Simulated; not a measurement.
A series of calculations on MgO

Part 1: Vibrations

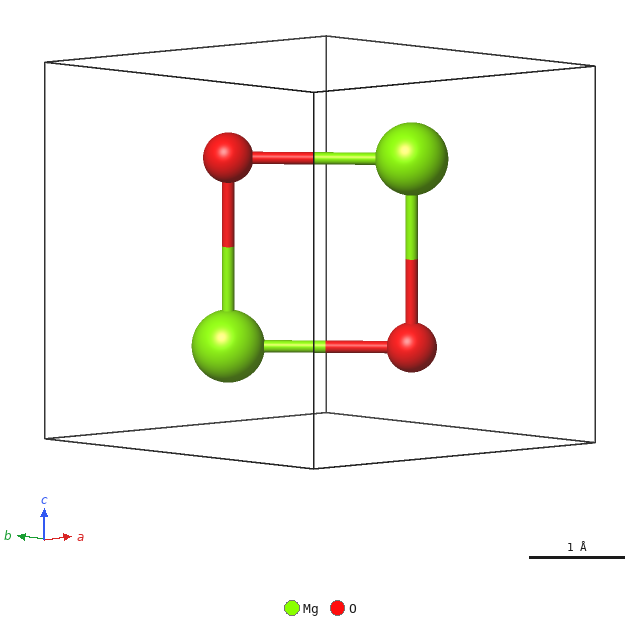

Lattice vibrations of crystalline MgO relaxed at 15 GPa, space group P6₃/mmc (No. 194), at the zone centre. Style: ball-and-stick. Shown: the cell of the calculation, from a free direction.

Theory: DFT LDA, scalar-relativistic, plane waves, PAW. Set-up: plane-wave cutoff 420 eV; k-point mesh 12 × 12 × 6; occupations fixed; target pressure 15 GPa; no spin polarisation.

Frequencies are those without the non-analytic (LO–TO) term.

**Give the spectrum at this point.**

The calculation's cell holds 4 atoms, so there are 9 optical modes, in 6 levels. The optical modes span 2E₂g + 2B₁g + A₂u + E₁u. No level is unstable.

| level | symmetry | frequency (cm⁻¹) | activity |
| --- | --- | --- | --- |
| 1 | E₂g | 305 | Raman-active |
| 2 | B₁g | 452 | silent |
| 3 | A₂u | 472 | infrared-active |
| 4 | E₁u | 594 | infrared-active |
| 5 | E₂g | 610 | Raman-active |
| 6 | B₁g | 626 | silent |

The displacement patterns (one member of each degenerate set):

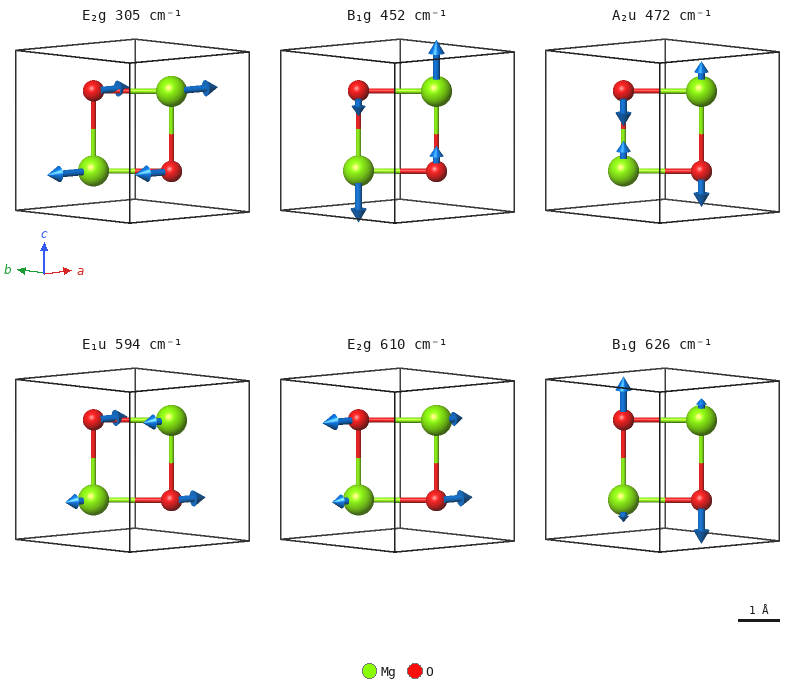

Part 2: Softest mode

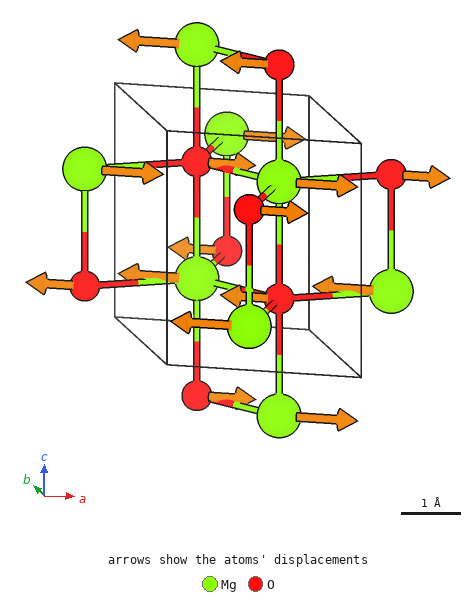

The lowest optical mode of a crystal of MgO relaxed at 3 GPa, space group P6₃/mmc (No. 194), at the zone centre. The orange arrows give the relative displacements of the atoms. A ball-and-stick model of the cell of the calculation, seen slightly off an axis.

The calculation used an electronic-structure code, DFT LDA, scalar-relativistic, plane waves, PAW.

Input file:
```yaml
crystal:
  lattice:
    - [3.4265760577, 0.0, 0.0]
    - [-1.7132880288, 2.9675019139, 0.0]
    - [0.0, 0.0, 4.1125883338]
  atoms:
    - { symbol: Mg, position: [0.6666666667, 0.3333333333, 0.75] }
    - { symbol: Mg, position: [0.3333333333, 0.6666666667, 0.25] }
    - { symbol: O, position: [0.6666666667, 0.3333333333, 0.25] }
    - { symbol: O, position: [0.3333333333, 0.6666666667, 0.75] }
basis:
  ecutwfc: 420
kpoints:
  mp_grid: { grid: [12, 12, 6] }
hamiltonian:
  xc: lda
scf:
  occupations: { method: fixed }
output:
  eigenvalues: true
phonons:
  method: dfpt
  dielectric: true
  rigid_motions: translations
  eigenvectors: true
```

Command:
```bash
dft run input.yaml --threads 1 --pin off --max-ram 3072MiB --backend cpu --events-out ev --progress --plain --runs-dir out
```

Frequencies are those without the non-analytic (LO–TO) term.

Is this crystal at a minimum with respect to the drawn distortion?

Answer. Yes: this softest mode has a real frequency, and so have all others here. That speaks for this wave vector alone: the rest of the zone isn't judged here. This is the E₂g mode (doubly degenerate; one member of the set is drawn) at 298 cm⁻¹, the lowest optical level, Raman-active by symmetry. All motion is along a; atoms of one kind move against one another, with no net shift of any sublattice; it mainly bends the Mg–O bonds; the kinetic energy is shared as Mg 72 %, O 28 %.

Part 3: Softest mode

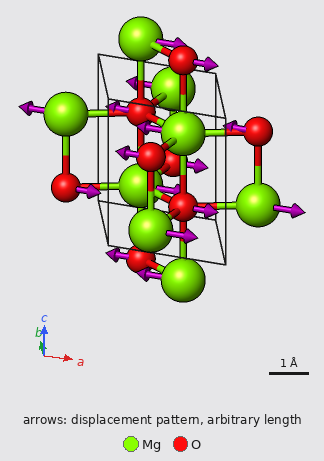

The lowest optical mode of crystalline MgO relaxed at 8 GPa, space group P6₃/mmc (No. 194), at the zone centre. Displacements are drawn as purple arrows; their common scale and sign are arbitrary. Style: ball-and-stick. Shown: the cell of the calculation, from a free direction.

Method: DFT LDA, scalar-relativistic, plane waves, PAW. Settings: plane-wave cutoff 420 eV; k-point mesh 12 × 12 × 6; occupations fixed; target pressure 8 GPa; no spin polarisation.

Frequencies are those without the non-analytic (LO–TO) term.

### Is this crystal at a minimum with respect to the drawn distortion?

Yes: this softest mode has a real frequency, and so have all others here. That speaks for this wave vector alone: the rest of the zone isn't judged here. This is the E₂g mode (doubly degenerate; one member of the set is drawn) at 301 cm⁻¹, the lowest optical level, Raman-active by symmetry. All motion is along a; atoms of one kind move against one another, with no net shift of any sublattice; it mainly bends the Mg–O bonds; the kinetic energy is shared as Mg 71 %, O 29 %.

Timing: 3 timed runs behind this (LDA phonon) took 2.1 to 2.2 min of wall time each, on one thread of Intel Xeon Platinum 8488C (Sapphire Rapids). The hosts were shared, so the times are rough. The program was a development build.
